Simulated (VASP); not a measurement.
System: cubic perovskite-type NaMgF3, space group Pm-3m (No. 221), 5 atoms in the cell; cubic a = 3.951 Å. Starting point: PBEsol, VASP PAW PBE potentials, release 64 (Mg_GW, Na_sv_GW, F_GW), no spin polarisation, no spin-orbit coupling, 4×4×4 k mesh, 500 eV cutoff, Gaussian smearing of 0.01 eV (VASP). Many-body step: G0W0 with GW iterations 1, cutoff of the response function 150 eV, frequency points 50 and empty bands 257.

In PBEsol the smallest gap over these k points is 5.86 eV, with direct gaps of 6.30 eV at Γ, 9.36 eV at X and 10.30 eV at R.

### What does G0W0 give?

Over the k points that were corrected, the smallest gap goes from 5.86 eV in PBEsol (R to Γ) to 10.18 eV in G0W0 (R to Γ), a change of +4.32 eV (+74 %). Counted from the valence top, the lowest empty level moves by +4.32 eV at Γ, +4.61 eV at X and +4.44 eV at R; over the 10 points that were corrected the shifts run from +4.32 to +4.73 eV: a spread of 0.41 eV on a mean of 4.54 eV, so one scissor shift describes this level only roughly. The quasiparticle weight (renormalisation factor) lies between 0.80 and 0.89 for the top filled and first empty levels.

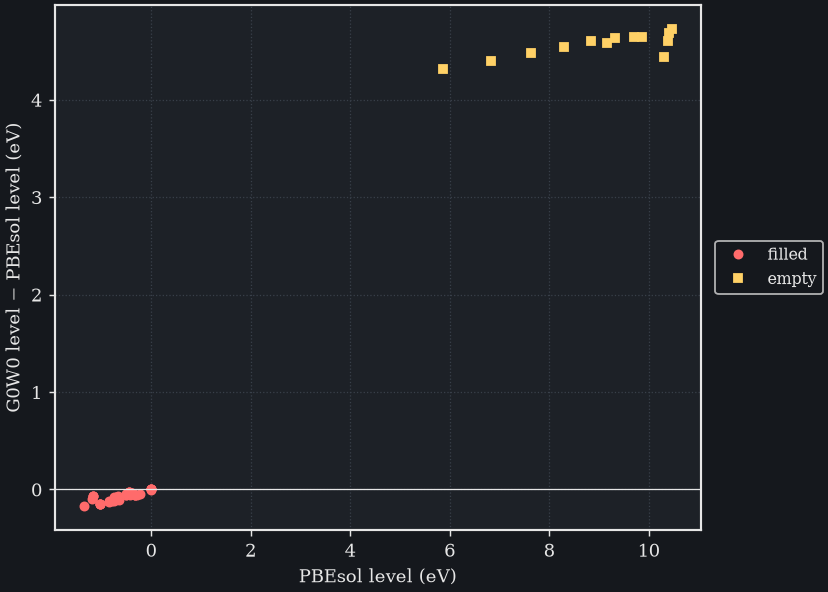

Change of each level from PBEsol to G0W0 against its PBEsol energy, both sets counted from their own valence top.

```
k point  PBEsol direct gap (eV)  G0W0 direct gap (eV)
      Γ                    6.30                 10.64
      X                    9.36                 14.01
      R                   10.30                 14.74
```

Bands, screening cutoff and mesh are small and nothing is extrapolated, so the quasiparticle values aren't converged. The PAW data sets were made with another functional. NaMgF3 is cubic only at high temperature; at room temperature it is distorted.

The VASP run behind this (5 atoms in its input) took 3.3 min of wall time on 4 MPI ranks of Intel Xeon Platinum 8259CL (Skylake/Cascade Lake). The command was `mpirun -np 4 vasp_std > vasp.out`. The host was shared with other jobs, which can slow a run.
